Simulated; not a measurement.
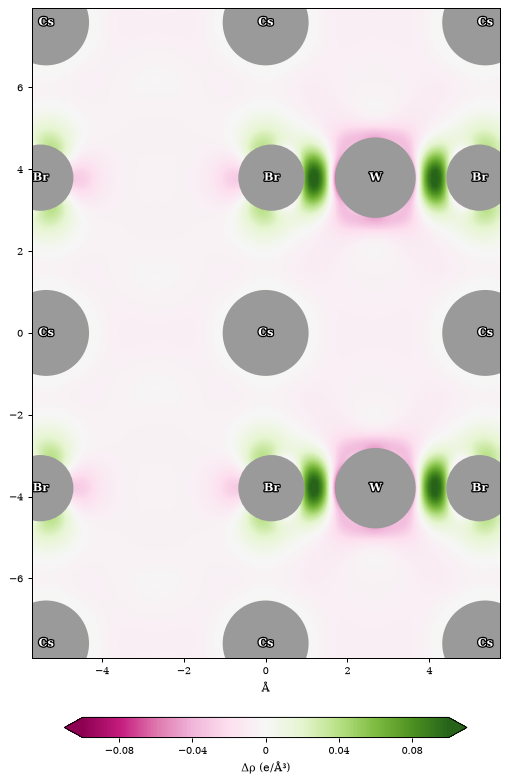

The picture shows: Cs$_{2}$WBr$_{6}$. Deformation density (self-consistent density less superposed neutral spherical atoms): a map on the (110) plane of the conventional cell, with grey discs over the atomic cores. Cores are masked to 1.0 Å (Cs), 1.0 Å (W) and 0.8 Å (Br).

Space group Fm-3m.

Method: DFT PBE, scalar-relativistic, plane waves, PAW.

Core electrons are frozen (PAW), so the fields are smoothed inside the atomic spheres.

```xyz
36
Lattice="10.7330 0.0000 0.0000 0.0000 10.7330 0.0000 0.0000 0.0000 10.7330" Properties=species:S:1:pos:R:3 pbc="T T T"
Cs    2.6833    2.6833    2.6833
Cs    8.0497    8.0497    2.6833
Cs    8.0497    2.6833    8.0497
Cs    2.6833    8.0497    8.0497
Cs    8.0497    2.6833    2.6833
Cs    2.6833    8.0497    2.6833
Cs    2.6833    2.6833    8.0497
Cs    8.0497    8.0497    8.0497
W     0.0000    0.0000    0.0000
W     5.3665    5.3665    0.0000
W     5.3665    0.0000    5.3665
W     0.0000    5.3665    5.3665
Br    2.5414    0.0000    0.0000
Br    7.9079    5.3665    0.0000
Br    7.9079    0.0000    5.3665
Br    2.5414    5.3665    5.3665
Br    0.0000    2.5414    0.0000
Br    5.3665    7.9079    0.0000
Br    5.3665    2.5414    5.3665
Br    0.0000    7.9079    5.3665
Br    8.1916    0.0000    0.0000
Br    2.8251    5.3665    0.0000
Br    2.8251    0.0000    5.3665
Br    8.1916    5.3665    5.3665
Br    5.3665    2.8251    0.0000
Br    0.0000    8.1916    0.0000
Br    0.0000    2.8251    5.3665
Br    5.3665    8.1916    5.3665
Br    0.0000    0.0000    2.5414
Br    5.3665    5.3665    2.5414
Br    5.3665    0.0000    7.9079
Br    0.0000    5.3665    7.9079
Br    5.3665    0.0000    2.8251
Br    0.0000    5.3665    2.8251
Br    0.0000    0.0000    8.1916
Br    5.3665    5.3665    8.1916
```

Read the map: where is density gained and where lost?

Br–W (2.54 Å): Δρ is +0.07 e/Å³ at the midpoint, with a peak of 0.11 e/Å³ 1.0 Å from Br: bond charge of a polar bond.
- Over the whole cell, outside the masked cores, the largest gain, 0.11 e/Å³, lies 1.1 Å from a bromine nucleus and 1.5 Å from a tungsten one, and the largest loss lies at the edge of the masked core of W.
- The rearranged charge, half the integral of |Δρ|, is about 0.15 e an atom.
- Bader charges: Cs +0.84, W +1.61 and Br −0.55 e.

Cost of the run: 84 s on 1 thread of Arm Neoverse V1 (shared host), peak memory 0.6 GiB.
